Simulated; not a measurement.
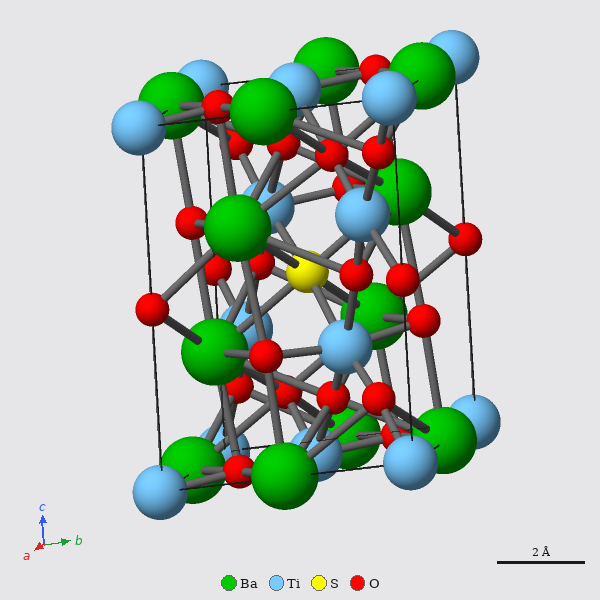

We look at a ball-and-stick model of the crystal slightly off an axis. The box is the supercell; atoms on or close to its faces, edges and corners are drawn wherever they repeat. The host is BaTiO3, in a cell of 30 sites, and the cell is neutral.

> Find the defect and describe its site.

Sulfur on an oxygen site (a substitutional impurity). It is bonded to four Ba and two Ti in a distorted octahedral arrangement (about 2.9 to 3.0 Å to Ba, 2.3 Å to Ti).

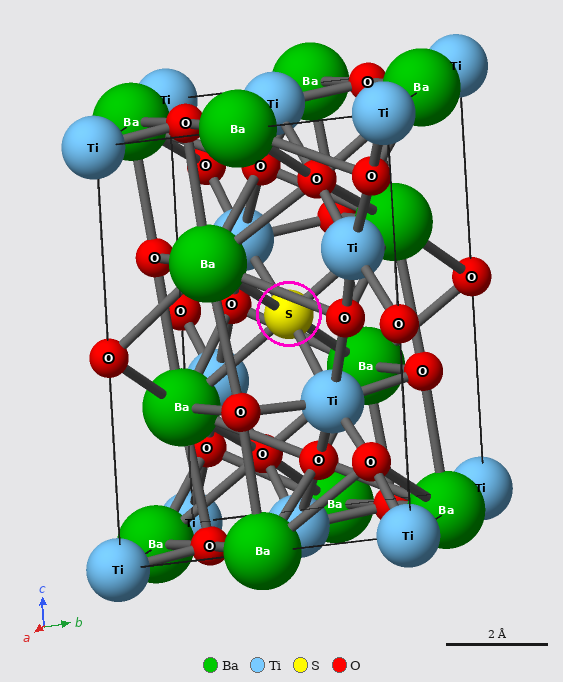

The same cell with a ring at the defect's site.

The atoms were relaxed in the host's cell with DFT PBE, scalar-relativistic, plane waves, PAW.

Time and hardware: the PBE relaxation behind this (30 atoms in its input) took 39 s of wall time on 8 threads of Arm Neoverse V1, with a peak memory of 1.2 GiB. The machine was shared with other jobs. The program was a development build.
